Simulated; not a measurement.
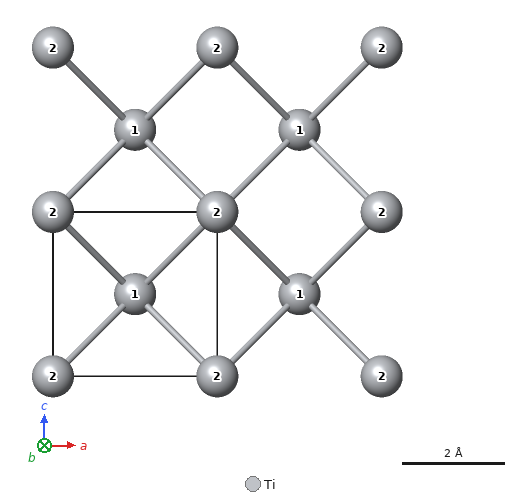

A crystal of Ti (set up in Im-3m), before the relaxation. Style: ball-and-stick. Shown: the cell of the calculation, reduced to other axes, repeated 2 × 1 × 2 with one cell outlined, along the b axis. Lengths and directions refer to the drawn axes.

Level of theory: DFT r2SCAN, scalar-relativistic, plane waves, PAW.

Settings: plane-wave cutoff 500 eV; k-point mesh 10 × 10 × 10; occupations gaussian; smearing width 0.15 eV; no spin polarisation.

```xyz
2
Lattice="0.0000 -3.2518 0.0000 -3.2518 0.0000 0.0000 0.0000 0.0000 -3.2518" Properties=species:S:1:pos:R:3 pbc="T T T"
Ti   -1.6259   -1.6259   -1.6259
Ti    0.0000    0.0000    0.0000
```

Where does the relaxation end?

Answer. The atoms keep their places relative to the cell (all moves are under 0.005 Å). The volume changes by +1.0 %, with a 3.252 → 4.089 Å (+25.7 %), b = c 3.252 → 2.914 Å (−10.4 %). Among the contacts that change: Ti1–Ti1 3.252 → 2.914 Å, Ti1–Ti2 2.816 → 2.904 Å. Within 0.06 Å the space group is Im-3m at the start and Fm-3m at the end; at a tighter tolerance it can be lower.

The end point in the same view:

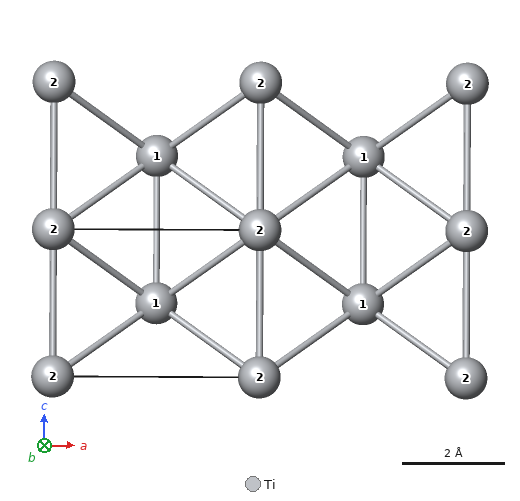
